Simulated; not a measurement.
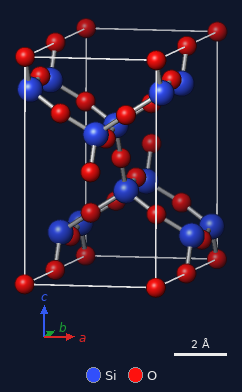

This is the input geometry for a relaxation of solid SiO₂ (set up in P-1). A ball-and-stick model of the larger cell on standard axes (2 times the calculation's cell), seen slightly off an axis.

Case: strain along c alone, the other axes held, atoms relaxed: -1.0 %.

All numbers below come from an electronic-structure code, DFT PBE, scalar-relativistic, plane waves, PAW.

The input:
```yaml
crystal:
  lattice:
    - [-2.6413155607, 4.828781858, 4.4684529463]
    - [2.6623459995, -4.7903911437, 4.4394586578]
    - [2.6168288612, 4.7769773262, -4.4270275041]
  atoms:
    - { symbol: Si, position: [0.9305125918, 0.8452085447, 0.0853040471] }
    - { symbol: Si, position: [0.7400955024, 0.1547914553, 0.5853040471] }
    - { symbol: Si, position: [0.0694874082, 0.1547914553, 0.9146959529] }
    - { symbol: Si, position: [0.2599044976, 0.8452085447, 0.4146959529] }
    - { symbol: O, position: [0.1332949919, 0.8832949919, 0.25] }
    - { symbol: O, position: [0.8667050081, 0.1167050081, 0.75] }
    - { symbol: O, position: [0.7934944961, 0.5, 0.7934944961] }
    - { symbol: O, position: [0.2065055039, 0.0, 0.7065055039] }
    - { symbol: O, position: [0.2065055039, 0.5, 0.2065055039] }
    - { symbol: O, position: [0.7934944961, 0.0, 0.2934944961] }
    - { symbol: O, position: [0.0, 0.0, 0.0] }
    - { symbol: O, position: [0.5, 0.0, 0.5] }
basis:
  ecutwfc: 420
kpoints:
  mp_grid: { grid: [6, 6, 6] }
hamiltonian:
  xc: pbe
scf:
  occupations: { method: gaussian, width: 0.02 }
output:
  forces: true
  stress: true
  eigenvalues: true
relax:
  adjacent_minimum: "off"
  f_tol: 0.008
  max_steps: 40
```

Launched with:
```bash
dft run input.yaml --threads 2 --pin off --max-ram 5120MiB --backend cpu --events-out ev --progress --plain --runs-dir out
```

### What does the optimiser find from here?

The largest moves, 0.11 Å, are those of O7 and O9. O7 goes roughly along [−3 −1 1]. Largest moves by element: O 0.11 Å, Si 0.05 Å. The lattice vectors keep their values. Among the contacts that change: Si2–O10 1.613 → 1.620 Å, Si1–O11 1.598 → 1.605 Å. Bond angles that change, for instance: Si1–O7–Si2 151.3° → 147.9°. The space group stays P-1 (No. 2). Over 7 geometry steps the energy falls by 0.8 meV per atom. The largest force component goes from 0.3 to 0.0022 eV/Å. The forces were under the threshold at step 4 (counted from 0), but the run went on from there.

The end point in the same view:

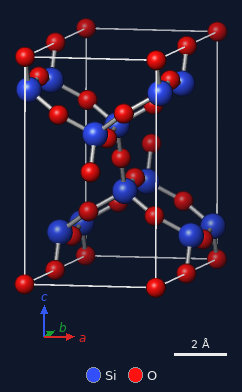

Time and hardware: the PBE relaxation behind this (12 atoms in its input) took 3.9 min of wall time on 2 threads of Arm Neoverse V2, with a peak memory of 1 GiB. The host was shared with other jobs. The program was a development build.
